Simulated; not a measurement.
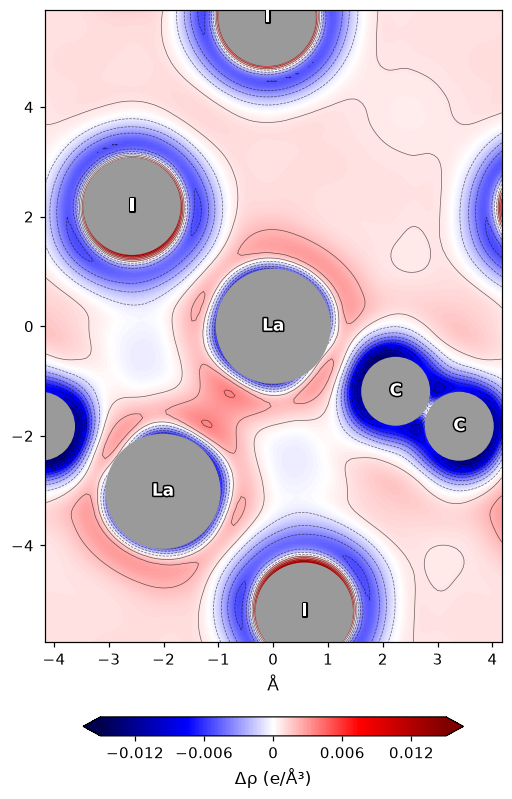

LaCI: difference of two self-consistent densities at the same geometry, ρ(LDA) − ρ(PBE), on the (010) plane of the conventional cell. Grey discs cover the cores, where the PAW densities can't be compared. Cores are masked to 1.0 Å (La), 0.6 Å (C) and 0.9 Å (I).

Space group C2/m. Spin-orbit coupling, left out here, splits and shifts the levels of such heavy elements, by tenths of an eV up to several eV. The cell comes from a database of computed structures, not from a measurement.

Both runs: unnamed code, scalar-relativistic, plane waves and PAW, same cutoff, k-points and PAW files (made with PBE).

```
CELL_PARAMETERS angstrom
7.64043 0.00000 0.00000
0.00000 4.20283 0.00000
-0.67703 0.00000 10.83587
ATOMIC_POSITIONS crystal
La 0.64395 0.50000 0.13902
La 0.14395 0.00000 0.13902
La 0.85605 0.00000 0.86098
La 0.35605 0.50000 0.86098
C 0.92659 0.50000 0.02948
C 0.42659 0.00000 0.02948
C 0.57341 0.00000 0.97052
C 0.07341 0.50000 0.97052
I 0.67559 0.50000 0.65906
I 0.17559 0.00000 0.65906
I 0.82441 0.00000 0.34094
I 0.32441 0.50000 0.34094
```

Q: How does the change of level move the electrons?

A: Against PBE, and outside the masked cores, the largest gain lies at the edge of the masked core of I, and the largest loss lies at the edge of the masked core of C. At this volume the pressure is 0 GPa with PBE and −4 GPa with LDA.

Run times: 72 s (LDA) and 80 s (base cell), on 2 threads of Arm Neoverse N1 (shared host).
